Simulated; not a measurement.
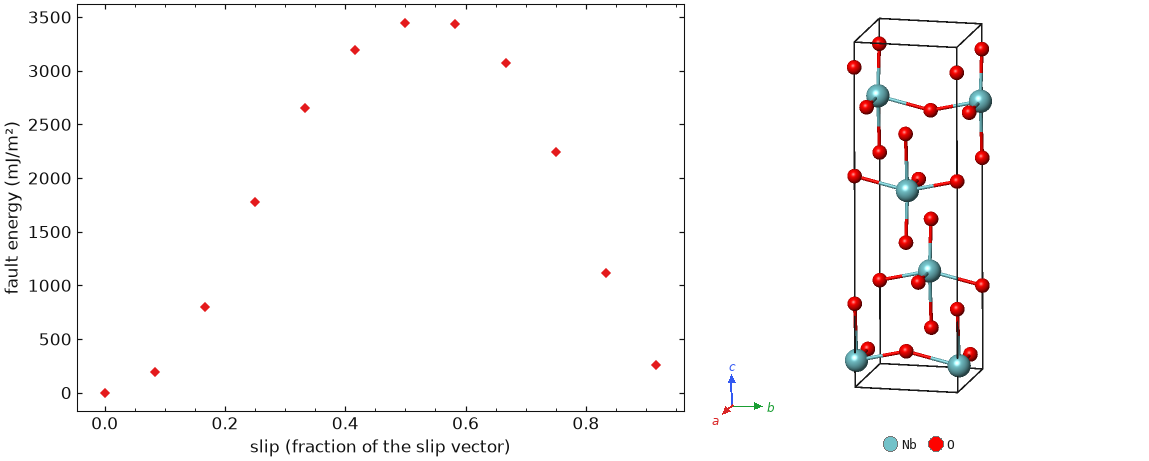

The picture above shows the fault energy against slip for Nb₂O₅, space group C2/m (No. 12). The cell is drawn beside the plot.

Starting cell:
```xyz
14
Lattice="0.0519 0.0000 -3.9580 0.0000 3.8204 0.0000 12.8682 0.0000 0.0204" Properties=species:S:1:pos:R:3 pbc="T T T"
Nb   10.0414    0.0000   -0.2310
Nb    3.6073    1.9102   -0.2412
Nb    0.9922    0.0000   -3.7096
Nb    7.4263    1.9102   -3.6994
O    10.0361    0.0000   -2.0156
O     3.6020    1.9102   -2.0258
O     0.9976    0.0000   -1.9250
O     7.4316    1.9102   -1.9148
O    11.9768    3.8204   -3.9391
O     5.5428    1.9102   -3.9493
O     7.9212    0.0000   -3.9307
O     1.4871    1.9102   -3.9408
O     3.1124    0.0000   -0.0099
O     9.5465    1.9102    0.0002
```

Method: rigid slide of a crystal across a plane by tilting cell vector c, one fault a cell, unrelaxed, by plane-wave density functional theory with PAW datasets, free energies less that of the undisturbed cell; scalar-relativistic. Level: PBEsol, no spin polarisation.

wave cutoff 420 eV; k mesh 7×7×2; occupations Gaussian; smearing width 0.05 eV; k shift (0, 0, 0) (mesh steps); start relaxed; height of the cut 0 (fraction of cell vector c); slip vector (1, -1) (multiples of cell vectors a and b).

From this curve and the settings, what does the calculation give for the shear traction and gap on the k mesh at the same points?

The shear traction goes from 0.00 GPa at slip 0.0000 to −12.25 GPa at 0.9167, not monotonically, with a high of 22.09 GPa at 0.2500 and a low of −23.75 GPa at 0.8333. The gap on the k mesh stays open and runs from 2.233 eV at slip 0.0000 to 2.050 eV at 0.9167, with its least value, 0.285 eV, at 0.5000.

```json
{"slip (fraction of the slip vector)": "0.0000", "shear traction (GPa)": "0.00", "gap on the k mesh (eV)": "2.233"}
{"slip (fraction of the slip vector)": "0.0833", "shear traction (GPa)": "8.24", "gap on the k mesh (eV)": "2.188"}
{"slip (fraction of the slip vector)": "0.1667", "shear traction (GPa)": "18.40", "gap on the k mesh (eV)": "1.688"}
{"slip (fraction of the slip vector)": "0.2500", "shear traction (GPa)": "22.09", "gap on the k mesh (eV)": "0.914"}
{"slip (fraction of the slip vector)": "0.3333", "shear traction (GPa)": "15.52", "gap on the k mesh (eV)": "0.459"}
{"slip (fraction of the slip vector)": "0.4167", "shear traction (GPa)": "8.38", "gap on the k mesh (eV)": "0.322"}
{"slip (fraction of the slip vector)": "0.5000", "shear traction (GPa)": "2.74", "gap on the k mesh (eV)": "0.285"}
{"slip (fraction of the slip vector)": "0.5833", "shear traction (GPa)": "-3.58", "gap on the k mesh (eV)": "0.313"}
{"slip (fraction of the slip vector)": "0.6667", "shear traction (GPa)": "-12.87", "gap on the k mesh (eV)": "0.341"}
{"slip (fraction of the slip vector)": "0.7500", "shear traction (GPa)": "-22.92", "gap on the k mesh (eV)": "0.666"}
{"slip (fraction of the slip vector)": "0.8333", "shear traction (GPa)": "-23.75", "gap on the k mesh (eV)": "1.399"}
{"slip (fraction of the slip vector)": "0.9167", "shear traction (GPa)": "-12.25", "gap on the k mesh (eV)": "2.050"}
```

Note: odd k mesh can miss points on the zone edge.

Timing: 12 of the runs behind this (PBEsol single point; inputs of 14 atoms) took 16 to 63 s of wall time each (median 40 s), on 2 threads of Arm Neoverse V2. Launch command: `dft run input.yaml --threads 2 --pin off --max-ram 5120MiB --backend cpu --events-out ev --progress --plain --runs-dir out`. The hosts were shared, and the program was a development build.
